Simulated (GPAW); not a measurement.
# CdSe (F-43m) in GPAW: a series of runs

The runs below take CdSe through band structure, dielectric tensor, one-shot levels on a semilocal density, with r2SCAN, PBE, TPSS.

All numbers are computed with GPAW 26.7.0; they aren't measurements. Logs are shortened: lines on timing, memory, paths and dates and some standing lists are left out, and cuts for length are marked. The log counts tension as positive stress, the text compression.

### Step 1. The structure

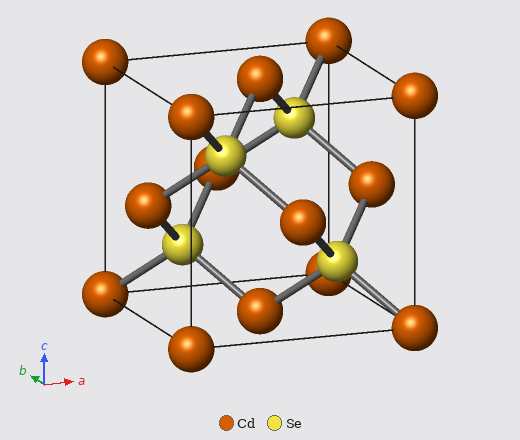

The structure, seen slightly off an axis (cadmium orange, selenium yellow).

Measurements of this composition are mostly on another form, of space group No. 186.

### Step 2. Band structure, r2SCAN

run.py

```python
from ase import Atoms
from ase.dft.bandgap import bandgap
from ase.io import write
from ase.units import Bohr, GPa
from gpaw import GPAW, PW
from gpaw.elf import elf_from_dft_calculation

atoms = Atoms(['Cd', 'Se'],
              cell=[[0.0, 3.0702711986, 3.0702711986],
                    [3.0702711986, 0.0, 3.0702711986],
                    [3.0702711986, 3.0702711986, 0.0]],
              scaled_positions=[[0.0, 0.0, 0.0],
                                [0.25, 0.25, 0.25]],
              pbc=True)

calc = GPAW(mode=PW(600),
            xc='MGGA_X_R2SCAN+MGGA_C_R2SCAN',
            kpts={'size': (8, 8, 8), 'gamma': True},
            occupations={'name': 'fermi-dirac', 'width': 0.05},
            nbands=18,
            convergence={'density': 1e-05, 'energy': 1e-05},
            maxiter=150,
            txt='gpaw.txt')
atoms.calc = calc
energy = atoms.get_potential_energy()
forces = atoms.get_forces()
stress = atoms.get_stress()
calc.write('gs.gpw')
write('result.traj', atoms)
print(f'Energy: {energy:.6f} eV')
print('Forces (eV/A):')
print(forces.round(4))
print('Stress (GPa):', (stress / GPa).round(3))
print('Fermi level:', round(calc.get_fermi_level(), 4), 'eV')
print(f'Gap: {bandgap(calc)[0]:.4f} eV, direct: {bandgap(calc, direct=True)[0]:.4f} eV')

# fields on the real-space grid
write('density.cube', atoms, data=calc.get_pseudo_density() * Bohr**3)
write('potential.cube', atoms, data=calc.get_electrostatic_potential())
write('elf.cube', atoms, data=elf_from_dft_calculation(calc).data)

path = atoms.cell.bandpath('GXWKGLUWLK,UX', npoints=60, eps=1e-4)
bs_calc = calc.fixed_density(kpts=path, symmetry='off', nbands=30,
                             convergence={'bands': 'CBM+6.0', 'eigenstates': 1e-6}, txt='bands.txt')
bs = bs_calc.band_structure()
bs.write('bs.json')
print(f'Gap on the path: {bandgap(bs_calc)[0]:.4f} eV')
```

Potentials or basis: GPAW PAW data sets (gpaw-data 1.2.1), pw.

Run with:

```sh
OMP_NUM_THREADS=1 python run.py
```

gpaw.txt:

```text
__  _  _
 | _ |_)|_||  |
 |__||  | ||/\| - 26.7.0

Input parameters:
  mode=PW(ecut=600.0),
  convergence={'density': 1e-05, 'energy': 1e-05},
  kpts=MonkhorstPack(size=(8, 8, 8), gamma=True),
  maxiter=150,
  nbands=18,
  occupations=Occupations(name='fermi-dirac', width=0.05),
  xc=XC(name='MGGA_X_R2SCAN+MGGA_C_R2SCAN')

Diagonalizing LCAO Hamiltonian
Converting LCAO to pw mode

            Se

       Cd

Atoms  # Å, Bohr magnetons
|   | symbol |        x |        y |        z |    initial magnetic moments |
|---|--------|----------|----------|----------|-----------------------------|
| 0 |     Cd | 0.000000 | 0.000000 | 0.000000 | ( 0.0000,  0.0000,  0.0000) |
| 1 |     Se | 1.535136 | 1.535136 | 1.535136 | ( 0.0000,  0.0000,  0.0000) |

Unit cell  # Å
| periodic |        x |        y |        z |  lengths |    angles |
|----------|----------|----------|----------|----------|-----------|
|      yes | 0.000000 | 3.070271 | 3.070271 | 4.342019 | 60.000000 |
|      yes | 3.070271 | 0.000000 | 3.070271 | 4.342019 | 60.000000 |
|      yes | 3.070271 | 3.070271 | 0.000000 | 4.342019 | 60.000000 |

Number of symmetries: 24
Symmetry operations  # r_c * U_cc + t_c -> r_c
|    | kind |            matrix            |
|----|------|------------------------------|
|  0 |  E   |  1, 0, 0,  0, 1, 0,  0, 0, 1 |
|  1 |  σ   |  1, 0, 0,  0, 0, 1,  0, 1, 0 |
|  2 |  σ   |  1, 0,-1,  0, 1,-1,  0, 0,-1 |
|  3 |  C3  |  1, 0,-1,  0, 0,-1,  0, 1,-1 |
|  4 |  C3  |  1,-1, 0,  0,-1, 1,  0,-1, 0 |
|  5 |  σ   |  1,-1, 0,  0,-1, 0,  0,-1, 1 |
|  6 |  σ   |  0, 1, 0,  1, 0, 0,  0, 0, 1 |
|  7 |  C3  |  0, 1, 0,  0, 0, 1,  1, 0, 0 |
|  8 |  C2  |  0, 1,-1,  1, 0,-1,  0, 0,-1 |
|  9 |  S4  |  0, 1,-1,  0, 0,-1,  1, 0,-1 |
| 10 |  C3  |  0, 0, 1,  1, 0, 0,  0, 1, 0 |
| 11 |  σ   |  0, 0, 1,  0, 1, 0,  1, 0, 0 |
| 12 |  S4  |  0, 0,-1,  1, 0,-1,  0, 1,-1 |
| 13 |  C3  |  0, 0,-1,  0, 1,-1,  1, 0,-1 |
| 14 |  S4  |  0,-1, 1,  1,-1, 0,  0,-1, 0 |
| 15 |  C2  |  0,-1, 1,  0,-1, 0,  1,-1, 0 |
| 16 |  C3  |  0,-1, 0,  1,-1, 0,  0,-1, 1 |
| 17 |  S4  |  0,-1, 0,  0,-1, 1,  1,-1, 0 |
| 18 |  S4  | -1, 1, 0, -1, 0, 1, -1, 0, 0 |
| 19 |  C3  | -1, 1, 0, -1, 0, 0, -1, 0, 1 |
| 20 |  C3  | -1, 0, 1, -1, 1, 0, -1, 0, 0 |
| 21 |  S4  | -1, 0, 1, -1, 0, 0, -1, 1, 0 |
| 22 |  σ   | -1, 0, 0, -1, 1, 0, -1, 0, 1 |
| 23 |  C2  | -1, 0, 0, -1, 0, 1, -1, 1, 0 |

BZ-sampling:
  Number of BZ points: 512
  Number of IBZ points: 29

  Monkhorst-Pack size: [8, 8, 8]
  Monkhorst-Pack shift: [0.0625, 0.0625, 0.0625]

K-points  # in reciprocal-cell coordinates
|     |                                coordinates |     weight |
|-----|--------------------------------------------|------------|
|   0 | (  0.00000000,   0.00000000,   0.00000000) | 0.00195312 |
|   1 | (  0.12500000,   0.12500000,   0.00000000) | 0.01171875 |
|   2 | (  0.12500000,   0.12500000,   0.12500000) | 0.01562500 |
|   3 | (  0.25000000,   0.12500000,   0.12500000) | 0.02343750 |
|   4 | (  0.25000000,   0.25000000,   0.00000000) | 0.01171875 |
|   5 | (  0.25000000,   0.25000000,   0.12500000) | 0.04687500 |
|   6 | (  0.25000000,   0.25000000,   0.25000000) | 0.01562500 |
|   7 | (  0.37500000,   0.25000000,  -0.37500000) | 0.04687500 |
|   8 | (  0.37500000,   0.25000000,   0.12500000) | 0.04687500 |
|   9 | (  0.37500000,   0.25000000,   0.25000000) | 0.04687500 |
| ... |                                            |            |
|  28 | (  0.50000000,   0.50000000,   0.50000000) | 0.00781250 |

Plane wave coefficients: 1964
Cutoff: 600.0 eV

Spin-components: 1 (collinear spins)
Bands:           18
Projectors:      11
Spin-degeneracy: 2
Datatype:        complex128

Parallelization:
  kpt:    1
  domain: 1
  band:   1

Density:
  Valence electrons: 18.0
  Components: 1
  Grid points: [25 25 25]
  Charge: 0.0  # |e|

Potential:
  Grid points: [25 25 25]

species:
  Cd:
    name:    Cadmium
    Z:       48.0
    valence: 12
    core:    36
    charge:  0.0  # [|e|]
    compensation charges:
      type: gauss
      rc: 0.38  # [Å]
      lmax: 2
    cutoffs:
      filter: 2.12  # [Å]
      core: 2.62  # [Å]
    projectors
    | kind |    occ | energy [eV] | rcut [Å] |
    |------|--------|-------------|----------|
    |   5s |  2.000 |      -5.655 |    1.191 |
    |   5p |  0.000 |      -1.186 |    1.228 |
    |   4d | 10.000 |     -11.739 |    1.164 |
    |    s |        |      21.556 |    1.191 |
    |    p |        |      26.026 |    1.228 |
    |    d |        |      15.473 |    1.164 |

    Using partial waves for Cd as LCAO basis

  Se:
    name:    Selenium
    Z:       34.0
    valence: 6
    core:    28
    charge:  0.0  # [|e|]
    compensation charges:
      type: gauss
      rc: 0.27  # [Å]
      lmax: 2
    cutoffs:
      filter: 1.77  # [Å]
      core: 2.67  # [Å]
    projectors
    | kind |    occ | energy [eV] | rcut [Å] |
    |------|--------|-------------|----------|
    |   4s |  2.000 |     -17.277 |    0.847 |
    |   4p |  4.000 |      -6.512 |    1.005 |
    |    s |        |       9.935 |    0.847 |
    |    p |        |      20.699 |    1.005 |
    |    d |        |       0.000 |    0.847 |

    Using partial waves for Se as LCAO basis

Reference energy: -218276.650467  # eV

eigensolver:
  PPCG
  Converge bands: occupied
  niter=2

density mixing:
  MSR1-Mixer
  Pratt-step length: 0.05
  Maximum mixing coefficient: 0.75
  Old densities: 10
  SVD Regularization: 0.005
  Good broyden scale: 1.0
  Trust region scale: 1.0
  Backstep threshold: 4.0
  History deletion threshold: 6.0
  Fourier metric: weight=20.0, sigma=0.015

occupation numbers:
  Fermi-Dirac:
    width: 0.0500  # eV

poisson solver:
  ecut: 4800.0  # eV

xc functional:
  name: MGGA_X_R2SCAN+MGGA_C_R2SCAN with 2 nearest neighbor stencil

convergence criteria:
- Maximum integral of absolute [dens]ity change: 1e-05 electrons / valence electron
- Maximum [total energy] change in last 3 cyles: 1e-05 eV / valence electron
- Maximum integral of absolute [eigenst]ate change: 4e-08 eV^2 / valence electron
maximum number of iterations: 150

SCF iterations
|iter     | |      energy | eigst |  dens |
|---------|-|-------------|-------|-------|
|iter:   1| |  -31.276634 | -0.54 |       |
|iter:   2| |  -29.193156 | -1.22 | -1.21 |
|iter:   3| |  -31.641868 | -1.05 | -1.17 |
|iter:   4| |  -29.056631 | -1.23 | -0.68 |
|iter:   5| |  -29.007893 | -2.34 | -1.44 |
|iter:   6| |  -29.011972 | -3.10 | -2.03 |
|iter:   7| |  -29.011671 | -4.45 | -2.50 |
|iter:   8| |  -29.011680 | -5.83 | -3.52 |
|iter:   9| |  -29.011680c| -6.65 | -4.02 |
|iter:  10| |  -29.011680c| -7.81c| -4.23 |
|iter:  11| |  -29.011680c| -8.17c| -5.09c|

Converged in 11 steps
Energy contributions relative to reference atoms: (reference = -218276.650467)

Energy contributions:
  Kinetic:          26.622794
  Coulomb:         -23.965061
  Zero:             -0.065303
  External:          0.000000
  Xc:              -31.604110
  Entropy:          -0.000000
  Spinorbit:         0.000000
  ----------------------------
  Free energy:     -29.011680
  Extrapolated:    -29.011680

dipole moment: (-23.230310, -23.230310, -23.230310)  # |e|*Ang

Fermi level: 3.581
Eigenvalues  # (at kpt = [0.000, 0.000, 0.000])
| band index |      eig [eV] | occ [0-2] |
|------------|---------------|-----------|
|          0 |        -9.822 |     2.000 |
|          1 |        -5.007 |     2.000 |
|          2 |        -5.007 |     2.000 |
|          3 |        -5.007 |     2.000 |
|          4 |        -4.627 |     2.000 |
|          5 |        -4.627 |     2.000 |
[... 10 lines left out ...]
|         16 |        15.624 |     0.000 |
|         17 |        15.624 |     0.000 |

Gap: 1.007 eV
Transition (v -> c):
  (s=0, k=0, n=8, [0.00, 0.00, 0.00]) -> (s=0, k=0, n=9, [0.00, 0.00, 0.00])
No difference between direct/indirect transitions

Forces  # eV/Ang
|        x |        y |        z |
|----------|----------|----------|
| -0.00000 | -0.00000 | -0.00000 |  # Cd   0
|  0.00000 |  0.00000 |  0.00000 |  # Se   1

Stress tensor  # eV/Ang^3
|        x |        y |        z |
|----------|----------|----------|
| 0.001842 | 0.000000 | 0.000000 |
| 0.000000 | 0.001842 | 0.000000 |
| 0.000000 | 0.000000 | 0.001842 |

# Writing to gs.gpw (mode='')
```

Run time: 2.3 min. Hardware: 1 thread of Intel Xeon Platinum 8259CL at 2.50GHz (Skylake/Cascade Lake), shared host; peak memory 0.4 GiB.

What came out:

```yaml
Free_energy: -29.0117 eV
Pressure: -0.3 GPa
Band_gap_on_the_k_mesh: 1.01 eV, direct
Band_gap_along_the_path: 1.01 eV, direct
```

Levels at the corners of the path, in eV from the valence-band top:
```tsv
point	band 5	band 6	band 7	band 8	band 9	band 10	band 11	band 12	band 13
Γ	-7.67	-7.67	0.00	0.00	0.00	1.01	6.45	6.45	6.45
X	-7.61	-7.32	-3.96	-1.80	-1.80	3.50	4.13	9.50	10.76
W	-7.66	-7.20	-3.85	-2.18	-2.13	5.39	5.50	6.98	8.02
K	-7.64	-7.24	-3.89	-2.45	-1.47	4.09	5.49	8.65	9.09
Γ	-7.67	-7.67	0.00	0.00	0.00	1.01	6.45	6.45	6.45
L	-7.64	-7.39	-4.27	-0.73	-0.73	2.81	6.91	6.91	7.70
U	-7.64	-7.24	-3.89	-2.45	-1.47	4.09	5.49	8.65	9.09
W	-7.66	-7.20	-3.85	-2.18	-2.13	5.39	5.50	6.98	8.02
L	-7.64	-7.39	-4.27	-0.73	-0.73	2.81	6.91	6.91	7.70
K	-7.64	-7.24	-3.89	-2.45	-1.47	4.09	5.49	8.65	9.09
U	-7.64	-7.24	-3.89	-2.45	-1.47	4.09	5.49	8.65	9.09
X	-7.61	-7.32	-3.96	-1.80	-1.80	3.50	4.13	9.50	10.76
```

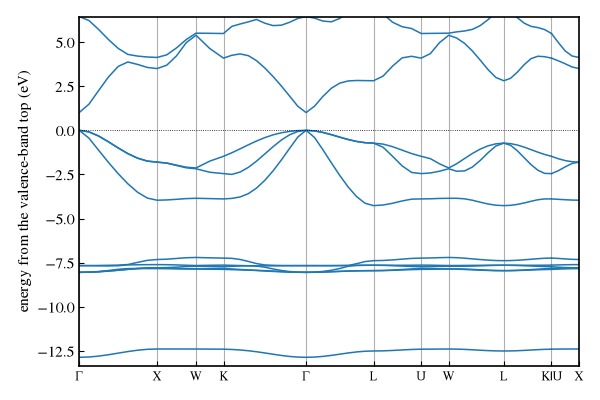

Bands along the path.

Axes a, b and c in the maps are those of the conventional cell.

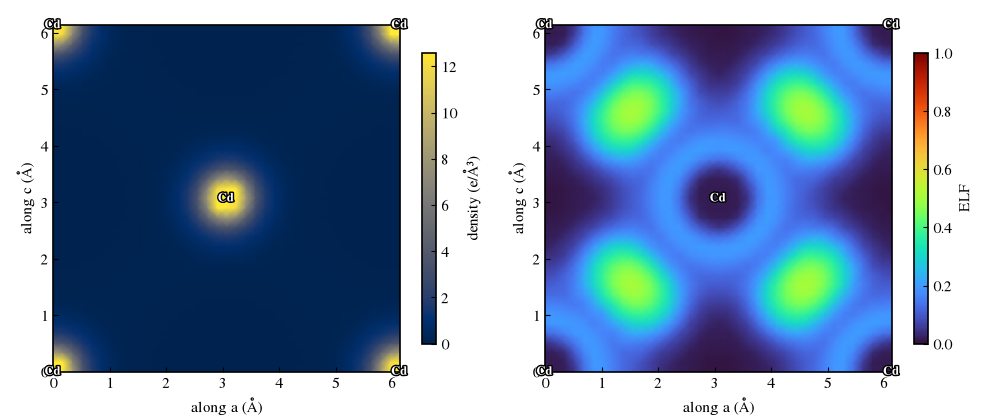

Density (left) and ELF (right) in the ac plane at y = 0.000 (fractional), which holds Cd. Only atoms in the plane are labelled; the density scale stops at 12.58 e/Å³. Both are smooth PAW fields of the valence electrons: close to the nuclei they are not physical.

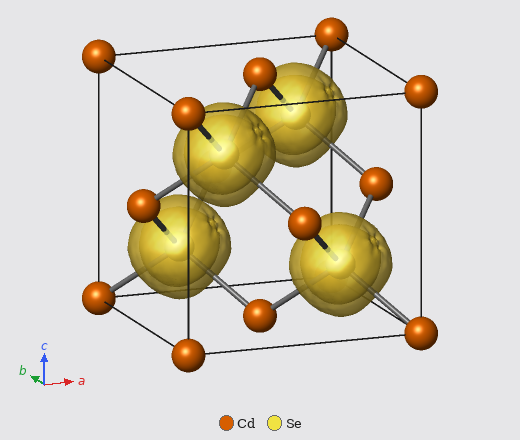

Surface of ELF = 0.69, just under the lower of the main maxima, in one cell; it is cut at the cell's faces.

Maxima of ELF: 0.76 on the Se–Cd line, 1.1 Å from Se; 0.75 in the shell around Se, 1.1 Å from Se.

Caveat: the PAW data sets were made with another functional, which shifts forces and pressure a little. r2SCAN opens gaps a little over a GGA but as a rule still falls short of measured ones.

### Step 3. Band structure, r2SCAN, spin-orbit coupling, no magnetisation

Changes to run.py since step 2:

```diff
@@ -1 +1,2 @@
+import numpy as np
 from ase import Atoms
@@ -6,2 +7,3 @@
 from gpaw.elf import elf_from_dft_calculation
+from gpaw.spinorbit import soc_eigenstates
 
@@ -17,3 +19,3 @@
             xc='MGGA_X_R2SCAN+MGGA_C_R2SCAN',
-            kpts={'size': (8, 8, 8), 'gamma': True},
+            kpts={'size': (6, 6, 6), 'gamma': True},
             occupations={'name': 'fermi-dirac', 'width': 0.05},
@@ -41,3 +43,3 @@
 
-path = atoms.cell.bandpath('GXWKGLUWLK,UX', npoints=60, eps=1e-4)
+path = atoms.cell.bandpath('GXWKGLUWLK,UX', npoints=80, eps=1e-4)
 bs_calc = calc.fixed_density(kpts=path, symmetry='off', nbands=30,
@@ -47 +49,7 @@
 print(f'Gap on the path: {bandgap(bs_calc)[0]:.4f} eV')
+
+soc = soc_eigenstates(bs_calc, theta=90, phi=0, ignore_xc_potential=True)
+np.savetxt('soc_bands.dat', soc.eigenvalues(), fmt='%.4f')
+mesh = soc_eigenstates('gs.gpw', theta=90, phi=0, ignore_xc_potential=True)
+np.savetxt('soc_mesh.dat', mesh.eigenvalues(), fmt='%.4f')
+print('Fermi level with spin-orbit coupling:', round(mesh.fermi_level, 4), 'eV')
```

Potentials or basis: GPAW PAW data sets (gpaw-data 1.2.1), pw.

Run with:

```sh
OMP_NUM_THREADS=1 python run.py
```

Run time: 2.2 min. Hardware: 1 thread of Intel Xeon Platinum 8259CL at 2.50GHz (Skylake/Cascade Lake), shared host; peak memory 0.43 GiB.

The run converged. Its results:

| Property | Result |
| --- | --- |
| Free energy | -29.0089 eV |
| Pressure | -0.3 GPa |
| Band gap on the k mesh | 0.88 eV, direct |
| Band gap along the path | 0.88 eV, direct |

Levels at the corners of the path, in eV from the valence-band top:
| point | band 14 | band 15 | band 16 | band 17 | band 18 | band 19 | band 20 | band 21 | band 22 | band 23 |
| --- | --- | --- | --- | --- | --- | --- | --- | --- | --- | --- |
| Γ | -0.36 | 0.00 | 0.00 | 0.00 | 0.00 | 0.88 | 0.88 | 6.04 | 6.04 | 6.46 |
| X | -4.08 | -1.99 | -1.99 | -1.86 | -1.86 | 3.37 | 3.37 | 4.01 | 4.01 | 9.37 |
| W | -3.91 | -2.42 | -2.25 | -2.24 | -2.22 | 5.16 | 5.34 | 5.37 | 5.41 | 6.74 |
| K | -3.95 | -2.63 | -2.54 | -1.59 | -1.59 | 3.96 | 3.97 | 5.31 | 5.41 | 8.47 |
| Γ | -0.36 | 0.00 | 0.00 | 0.00 | 0.00 | 0.88 | 0.88 | 6.04 | 6.04 | 6.46 |
| L | -4.39 | -0.97 | -0.97 | -0.73 | -0.73 | 2.68 | 2.68 | 6.70 | 6.70 | 6.87 |
| U | -3.95 | -2.63 | -2.54 | -1.59 | -1.59 | 3.96 | 3.97 | 5.31 | 5.41 | 8.47 |
| W | -3.91 | -2.42 | -2.25 | -2.24 | -2.22 | 5.16 | 5.34 | 5.37 | 5.41 | 6.74 |
| L | -4.39 | -0.97 | -0.97 | -0.73 | -0.73 | 2.68 | 2.68 | 6.70 | 6.70 | 6.87 |
| K | -3.95 | -2.63 | -2.54 | -1.59 | -1.59 | 3.96 | 3.97 | 5.31 | 5.41 | 8.47 |
| U | -3.95 | -2.63 | -2.54 | -1.59 | -1.59 | 3.96 | 3.97 | 5.31 | 5.41 | 8.47 |
| X | -4.08 | -1.99 | -1.99 | -1.86 | -1.86 | 3.37 | 3.37 | 4.01 | 4.01 | 9.37 |

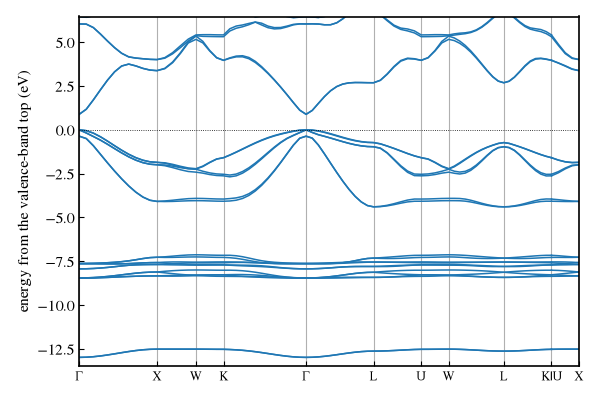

Bands along the path.

Axes a, b and c in the maps are those of the conventional cell.

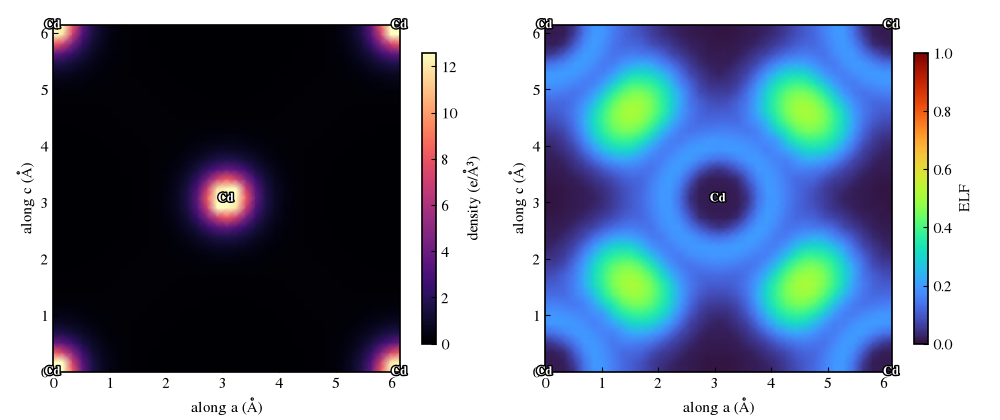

Density (left) and ELF (right) in the ac plane at y = 0.000 (fractional), which holds Cd. Only atoms in the plane are labelled; the density scale stops at 12.59 e/Å³. Both are smooth PAW fields of the valence electrons: close to the nuclei they are not physical.

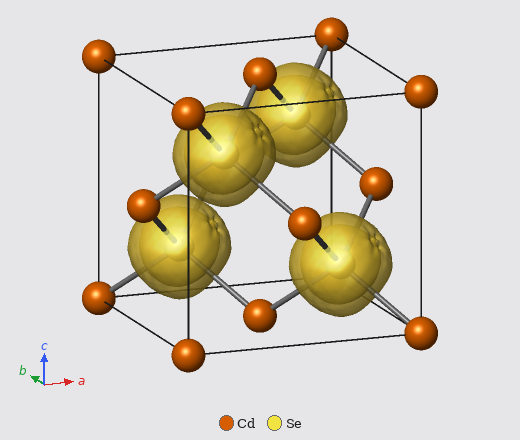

Surface of ELF = 0.69, just under the lower of the main maxima, in one cell; it is cut at the cell's faces.

ELF peaks at 0.76 on the Se–Cd line, 1.1 Å from Se; 0.75 in the shell around Se, 1.1 Å from Se.

Caveat: spin-orbit coupling was added after a scalar SCF, so levels and gaps hold it while energy, forces, pressure and moments don't; this program's spin-orbit splittings come out too wide for heavy elements; the PAW data sets were made with another functional, which shifts forces and pressure a little. r2SCAN opens gaps a little over a GGA but as a rule still falls short of measured ones.

(Part 1 of 2 ends here.)
